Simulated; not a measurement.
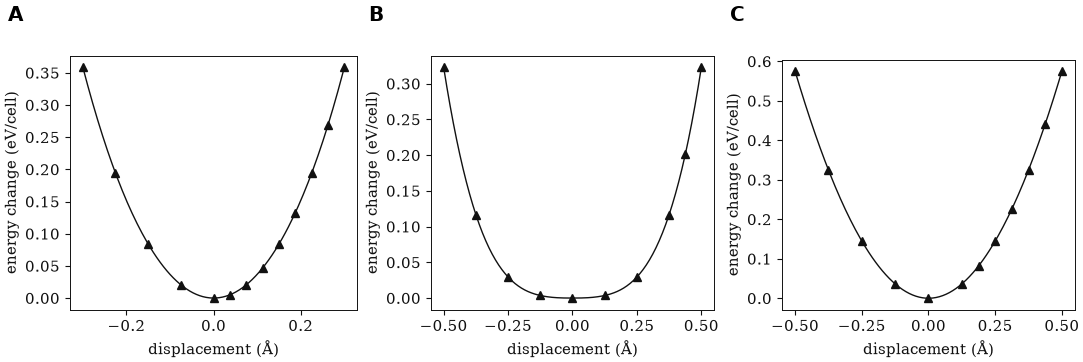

Each panel shows the energy change against displacement for one of these solids: Ba₂N, R-3m (No. 166), 33.8 Å³/atom, moved element Ba, direction [0.0, 0.0, 1.0]; CsSnI₃, Pm-3m (No. 221), 47.8 Å³/atom, moved element I, direction [-1.0, 0.0, 0.0]; YS, Fm-3m (No. 225), 20.7 Å³/atom, moved element Y, direction [0.0, 0.0, -1.0].

Calculation: all atoms of one element of a crystal moved along a line, all else fixed, by plane-wave density functional theory with PAW datasets, free energies less that of the undisturbed cell, pressure positive in compression; scalar-relativistic. Level: PBEsol, no spin polarisation.

> Which panel belongs to which solid?

A is YS (energy change from 0.0000 eV/cell to 0.3589 eV/cell); B is CsSnI₃ (energy change from 0.0000 eV/cell to 0.3232 eV/cell); C is Ba₂N (energy change from 0.0000 eV/cell to 0.5753 eV/cell).

For Ba₂N, limits of the calculation: no spin polarisation, a magnetic state may lie lower; reference crystal is not relaxed.

For CsSnI₃, limits of the calculation: reference crystal is not relaxed.

For YS, limits of the calculation: no spin polarisation, a magnetic state may lie lower; reference crystal is not relaxed.

Cost: 23 of the runs behind this (PBEsol single point; inputs of 2 to 5 atoms) took 5 to 55 s of wall time each (median 30 s), on one thread of Arm Neoverse V1 or Arm Neoverse V2. Launch command: `dft run input.yaml --threads 1 --pin off --max-ram 2560MiB --backend cpu --events-out ev --progress --plain --runs-dir out`. The hosts were shared, so the times are rough. The program was a development build.
